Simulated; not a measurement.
# HfSi2: element swaps in one structure

What happens to the structure of HfSi2 under Hf → Zr? Each swap replaces an element on all its sites; cell and atoms are relaxed again.

Method: DFT r2SCAN, scalar-relativistic, plane waves, PAW.

3 further runs of the same task are left out: 3 set aside as unsound or not needed.

### Step 1. The structure to begin with

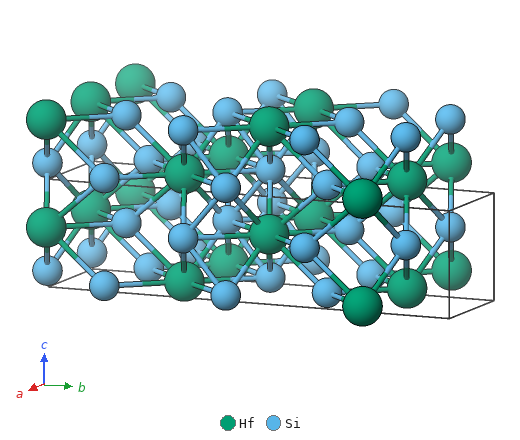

The starting structure, seen slightly off an axis (hafnium teal, silicon blue). 2×1×2 cells are drawn. The cell drawn here is the conventional one.

Structure file:

```cif
data_structure
_symmetry_space_group_name_H-M 'Cmcm'
_symmetry_Int_Tables_number 63
_cell_length_a 3.6562
_cell_length_b 14.5876
_cell_length_c 3.6423
_cell_angle_alpha 90.000
_cell_angle_beta 90.000
_cell_angle_gamma 90.000
_cell_volume 194.26
loop_
_atom_site_label
_atom_site_type_symbol
_atom_site_symmetry_multiplicity
_atom_site_Wyckoff_symbol
_atom_site_fract_x
_atom_site_fract_y
_atom_site_fract_z
_atom_site_occupancy
Hf1 Hf 4 c 0.00000 0.10574 0.25000 1
Si1 Si 4 c 0.00000 0.44687 0.25000 1
Si2 Si 4 c 0.50000 0.24974 0.25000 1
```

It is the result of an earlier relaxation at this level (volume 16.19 Å³/atom; gap on the mesh: none (metal)).

### Step 2. Hf → Zr: the starting cell

The start of ZrSi2: fractional positions of relaxed HfSi2, cell scaled by 1.000, a guess from tabulated radii.

### Step 3. Probe: one point at the start (ZrSi2)

input.yaml reads:

```yaml
crystal:
  lattice:
    - [1.8280854019, -7.2938103273, 0.0]
    - [1.8280854019, 7.2938103273, 0.0]
    - [0.0, 0.0, 3.642271584]
  atoms:
    - { symbol: Zr, position: [0.8942606324, 0.1057393676, 0.75] }
    - { symbol: Zr, position: [0.1057393676, 0.8942606324, 0.25] }
    - { symbol: Si, position: [0.5531259598, 0.4468740402, 0.75] }
    - { symbol: Si, position: [0.4468740402, 0.5531259598, 0.25] }
    - { symbol: Si, position: [0.2502609969, 0.7497390031, 0.75] }
    - { symbol: Si, position: [0.7497390031, 0.2502609969, 0.25] }
basis:
  ecutwfc: 500
kpoints:
  mp_grid: { grid: [6, 6, 6] }
hamiltonian:
  xc: r2scan
scf:
  occupations: { method: gaussian, width: 0.1 }
output:
  forces: true
  stress: true
  eigenvalues: true
```

Run with:

```bash
$ dft run input.yaml --threads 1 --pin off --max-ram 2560MiB --backend cpu --events-out ev --progress --plain --runs-dir out
```

Output, cut to the lines that bear on the results:

```text
[...]
SCF converged after 7 iterations
Free energy (F): -10950.225392 eV
[...]
E sigma→0 (E₀):  -10950.221501 eV
Entropy (-TS):   -0.007784 eV (-1.297 meV/atom)
Fermi energy:    13.267485 eV
[...]
--- Forces (eV/Å), atoms counted from 1 ---
  atom   1  Zr     0.00000000    -0.19032879     0.00000000
  atom   2  Zr     0.00000000     0.19032879     0.00000000
  atom   3  Si     0.00000000     0.07460289     0.00000000
  atom   4  Si     0.00000000    -0.07460289     0.00000000
  atom   5  Si     0.00000000     0.03511051     0.00000000
  atom   6  Si     0.00000000    -0.03511051     0.00000000
[...]
--- Stress (GPa, compression-positive) ---
        5.313554       0.000000       0.000000
        0.000000       4.882722       0.000000
        0.000000       0.000000       3.722865
  P = ⅓ Tr σ = 4.6397 GPa (46.397 kbar)
--- Band table (eV; the first three rows and the last of 52) ---
  k-point 0: bands = ["-37.1765", "-37.1611", "-14.7782", "-14.5924", "-14.5809", "-14.5655", "-14.5427", "-14.4983", "0.1598", "2.0500", "4.7740", "9.3895", "9.8483", "10.0200", "10.1550", "10.5782", "10.6304", "10.6459", "10.6557", "13.3540", "14.4178", "14.7092", "14.7363", "14.9592", [...]
[...]
```

It took 17 s on 1 thread of Arm Neoverse V2, shared host; peak memory 0.59 GiB.

Read-out: pressure 4.6 GPa, largest force 0.19 eV/Å, gap on this mesh none (metal). The gap decides the next run's mesh: 10×10×10 points.

(Part 1 of 3 ends here.)
